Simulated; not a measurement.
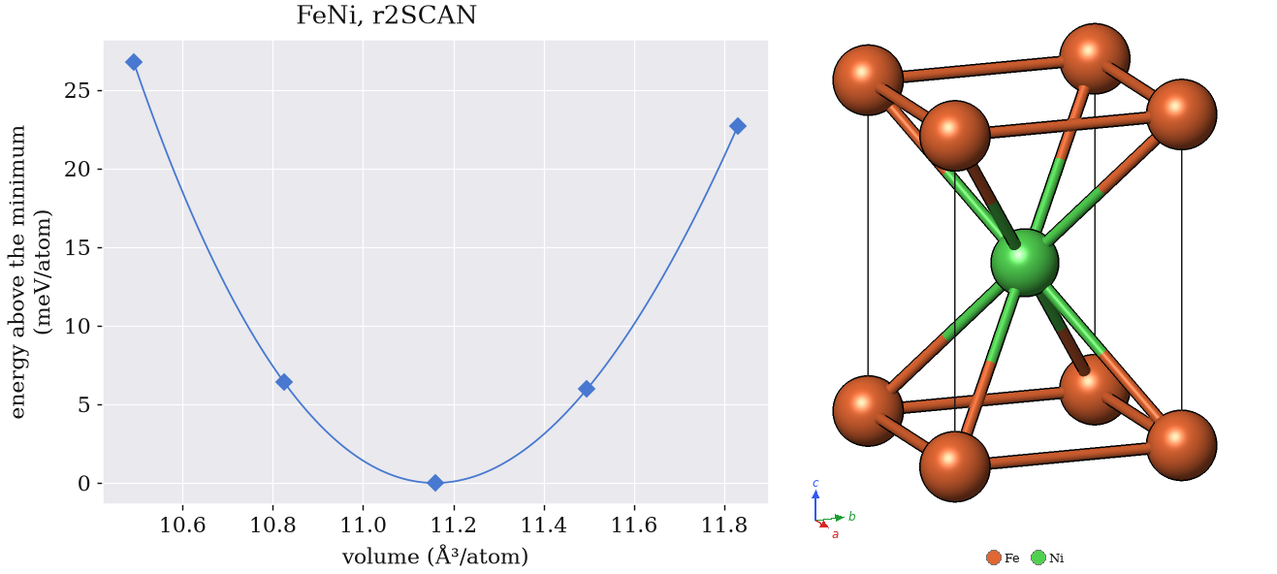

The plot gives the computed energy above the minimum against volume for FeNi, space group P4/mmm (No. 123). The conventional cell is drawn beside the plot.

Structure:
```yaml
crystal:
  lattice:
    - [2.51294, 0.00000, 0.00000]
    - [0.00000, 2.51294, 0.00000]
    - [0.00000, 0.00000, 3.53483]
  atoms:
    - { symbol: Fe, position: [0.00000, 0.00000, 0.00000] }
    - { symbol: Ni, position: [0.50000, 0.50000, 0.50000] }
```

Method: third-order Birch-Murnaghan fit to density functional energies at scaled volumes of the given relaxed cell, shape and atoms relaxed at each volume (as far as symmetry leaves them free); energies count from the fitted minimum; plane waves with PAW datasets, Γ-centred k mesh. Level: r2SCAN, collinear spin. The state reached is ferromagnetic.

wave cutoff 500 eV; k mesh 16×16×12; occupations Gaussian; smearing width 0.1 eV.

From this curve and the settings, what does the calculation give for the pressure and largest moment at the same points?

The pressure falls from 13.75 GPa at volume 10.491 Å³/atom to −10.22 GPa at 11.831 Å³/atom, and changes sign near 11.16 Å³/atom. The largest moment rises from 2.85 μB at volume 10.491 Å³/atom to 3.02 μB at 11.831 Å³/atom.

```csv
volume (Å³/atom),pressure (GPa),largest moment (μB)
10.491,13.75,2.85
10.826,6.34,2.90
11.161,0.00,2.95
11.496,-5.54,2.99
11.831,-10.22,3.02
```

Caveats: state may not be the lowest.

Wall times with 2 atoms in the input, where recorded: r2SCAN fixed-volume relaxation (4 runs), 3.3 to 4 min each; r2SCAN cell relaxation, 8.1 min. They ran on one thread of Arm Neoverse V1. Launch command: `dft run input.yaml --threads 1 --pin off --max-ram 2560MiB --backend cpu --events-out ev --progress --plain --runs-dir out`. This isn't a like-for-like benchmark. The hosts were shared with other jobs. The program was a development build.
